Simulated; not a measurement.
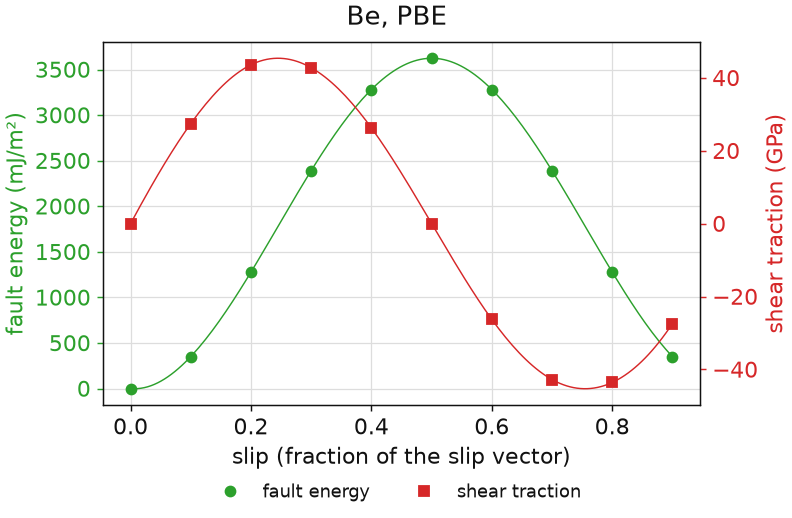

**Figure.** Fault energy and shear traction against slip for Be, space group Im-3m (No. 229).

The points at slip 0.6, 0.7, 0.8 and 0.9 follow from computed ones by symmetry.

The highest fault energy among the points, a lower bound to the barrier to rigid slip along this vector, is 3620 mJ/m² at slip 0.5; no local minimum, hence no metastable fault, shows among the points. The shear traction goes from 0.00 GPa at slip 0.0 to −27.44 GPa at 0.9, not monotonically, with a high of 43.58 GPa at 0.2 and a low of −43.58 GPa at 0.8. The spacing at cut is 1.77 Å.

How it was computed, with an electronic-structure code: rigid slide of a crystal across a plane by tilting cell vector c, one fault a cell, unrelaxed, by plane-wave density functional theory with PAW datasets, free energies less that of the undisturbed cell; scalar-relativistic. Level: PBE, no spin polarisation.

- wave cutoff: 420 eV
- k mesh: 28×28×6
- occupations: Gaussian
- smearing width: 0.15 eV
- k shift: (0, 0, 0) (mesh steps)
- start: relaxed
- height of the cut: 0 (fraction of cell vector c)
- slip vector: (1, 1) (multiples of cell vectors a and b)

The given structure:
```yaml
crystal:
  lattice:
    - [-1.25022, 1.25022, -1.25022]
    - [-1.25022, -1.25022, 1.25022]
    - [0.00000, 7.50130, 7.50130]
  atoms:
    - { symbol: Be, position: [0.00000, 0.00000, 0.91665] }
    - { symbol: Be, position: [0.50000, 0.50000, 0.08332] }
    - { symbol: Be, position: [0.00000, 0.00000, 0.24998] }
    - { symbol: Be, position: [0.50000, 0.50000, 0.41665] }
    - { symbol: Be, position: [0.00000, 0.00000, 0.58332] }
    - { symbol: Be, position: [0.50000, 0.50000, 0.74998] }
```

Run times: 6 of the runs behind this (PBE single point; inputs of 6 atoms) needed 16 to 27 s of wall time each (median 21 s), on 2 threads of Arm Neoverse V1. Launch command: `dft run input.yaml --threads 2 --pin off --max-ram 5120MiB --backend cpu --events-out ev --progress --plain --runs-dir out`. The hosts were shared with other jobs. The program was a development build.
